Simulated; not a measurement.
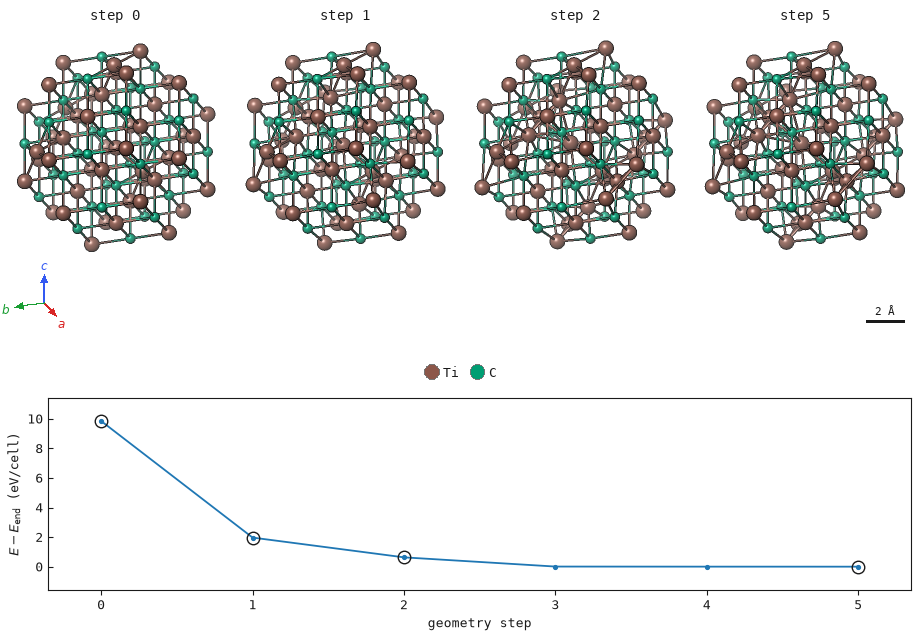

Frames of a relaxation of a defect cell of composition Ti9C8 (coarse preliminary run), marked on the history of the run. Style: ball-and-stick. Shown: the atoms within 5.8 Å of the atom that moves most (axes of the conventional cell (4 times the calculation's cell) (origin shifted)), from a free direction. Lengths and directions refer to the drawn axes.

Case: Ti interstitial, charge +0, atoms relaxed at the host's cell.

Theory: DFT PBE, scalar-relativistic, plane waves, PAW.

The input:
```yaml
crystal:
  lattice:
    - [0.0, 4.3327798708, -4.3327798708]
    - [4.3327798708, 4.3327798708, 0.0]
    - [4.3327798708, 0.0, -4.3327798708]
  atoms:
    - { symbol: Ti, position: [0.0, 0.0, 0.5] }
    - { symbol: Ti, position: [0.0, 0.5, 0.5] }
    - { symbol: Ti, position: [0.5, 0.0, 0.5] }
    - { symbol: Ti, position: [0.5, 0.5, 0.5] }
    - { symbol: Ti, position: [0.0, 0.0, 1.0] }
    - { symbol: Ti, position: [0.0, 0.5, 1.0] }
    - { symbol: Ti, position: [0.5, 0.0, 1.0] }
    - { symbol: Ti, position: [0.5, 0.5, 1.0] }
    - { symbol: C, position: [0.25, 0.75, 0.25] }
    - { symbol: C, position: [0.25, 0.25, 0.25] }
    - { symbol: C, position: [0.75, 0.75, 0.25] }
    - { symbol: C, position: [0.75, 0.25, 0.25] }
    - { symbol: C, position: [0.25, 0.75, 0.75] }
    - { symbol: C, position: [0.25, 0.25, 0.75] }
    - { symbol: C, position: [0.75, 0.75, 0.75] }
    - { symbol: C, position: [0.75, 0.25, 0.75] }
    - { symbol: Ti, position: [0.875, 0.375, 0.875] }
basis:
  ecutwfc: 420
  xc_grid: 2
kpoints:
  mp_grid: { grid: [1, 1, 1], shift: [0.0, 0.0, 0.0] }
hamiltonian:
  xc: pbe
scf:
  occupations: { method: gaussian, width: 0.1 }
output:
  forces: true
  stress: false
  eigenvalues: true
relax:
  adjacent_minimum: "off"
  f_tol: 0.025
  max_steps: 45
```

Launched with:
```bash
dft run input.yaml --threads 4 --pin off --max-ram 10240MiB --backend cpu --events-out ev --progress --plain --runs-dir out
```

Q: What happens along the run?

A: The energy falls by 9.845 eV per cell of the calculation in 5 geometry steps. The largest force component goes from 7.4 to 0.024 eV/Å. The largest moves, 0.33 Å, are those of Ti2, Ti5, Ti6 and Ti8. Ti2 goes along [−1 1 1]. By element the largest moves are Ti 0.33 Å, C 0.05 Å. The cell doesn't change. Some distances before and after: Ti2–Ti5 3.064 → 3.601 Å, Ti2–Ti5 (another image) 3.064 → 2.526 Å, Ti2–Ti17 1.876 → 2.205 Å, Ti2–C14 2.166 → 2.395 Å. New near contacts form, among them: Ti2–Ti5 (3.06 → 2.53 Å), Ti2–Ti6 (3.06 → 2.53 Å), Ti2–Ti8 (3.06 → 2.53 Å), Ti5–Ti6 (3.06 → 2.53 Å). Bond angles that change, for instance: Ti5–C13–Ti6 90.0° → 77.9°, Ti1–C13–Ti8 180.0° → 170.3°, Ti1–C13–Ti5 90.0° → 94.6°. From step 0 to 1: Ti atoms move most (0.20 Å), energy −7.878 eV per cell of the calculation. From step 1 to 2: Ti atoms move most (0.19 Å), energy −1.336 eV per cell of the calculation. From step 2 to 5: Ti atoms move most (0.06 Å), energy −0.630 eV per cell of the calculation.

Limits of the set-up: the k-point mesh may be coarse for a cell with partly filled bands; the periodic images lie only 6.1 Å apart, so the values are limited by the cell's size.

Timing: the PBE relaxation behind this (17 atoms in its input) needed 8.3 s of wall time on 4 threads of virtual AMD Turin (Zen 5), with a peak memory of 0.42 GiB. The machine was shared, so the time is rough. The program was a development build.
